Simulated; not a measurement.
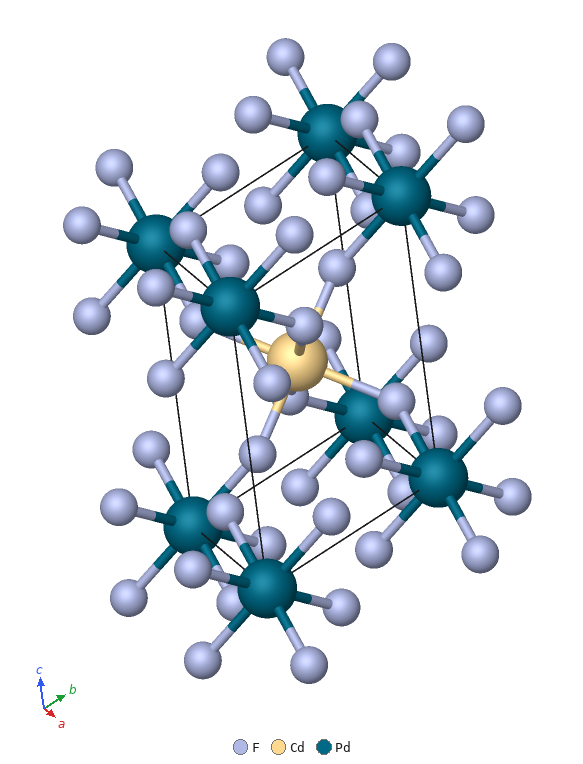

A ball-and-stick rendering, viewed slightly off an axis. The lines enclose the simulation cell; boundary atoms appear with their images. The bonded neighbours beyond the faces are included.

```
CELL_PARAMETERS angstrom
5.10327 0.00000 0.00000
-2.55164 4.41956 0.00000
-2.55164 1.47319 4.81864
ATOMIC_POSITIONS crystal
F 0.25000 0.08300 0.75100
F 0.91700 0.41600 0.75100
F 0.58400 0.75000 0.75100
F 0.75000 0.91700 0.24900
F 0.08300 0.58400 0.24900
F 0.41600 0.25000 0.24900
Cd 0.50000 0.50000 0.50000
Pd 0.00000 0.00000 0.00000
```

Theory: DFT, PAW plane waves, PBE. Numerical settings: cutoff 420 eV, a 6×6×6 k-point grid, Fermi-Dirac smearing of 0.1 eV, no spin polarisation.

What does a Bader analysis give?

Answer. Cd +1.58 e; Pd +1.64 e; F -0.54 e.

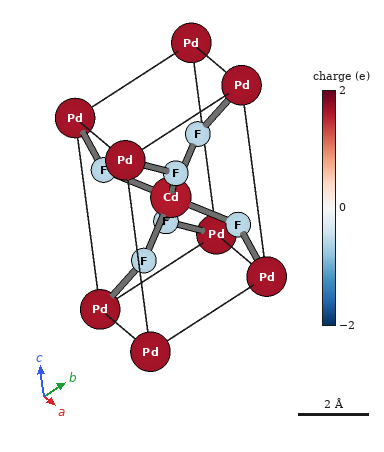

The atoms coloured by those charges.

This is a structure as deposited in the Crystallography Open Database, scaled to 101.4 % of the listed volume, not relaxed. It was run through an electronic-structure code as a DFT input.

At this level of theory the cell isn't at rest (force components up to 2.0 eV/Å), so its distances can differ from those at equilibrium, the more so the softer the solid.

The run behind this (8 atoms in its input) took 79 s of wall time on one thread of Arm Neoverse V1. Command: `dft run input.yaml --threads 1 --pin off --max-ram 2560MiB --backend cpu --events-out ev --progress --plain --runs-dir out`. The host was shared, and the program was a development build.
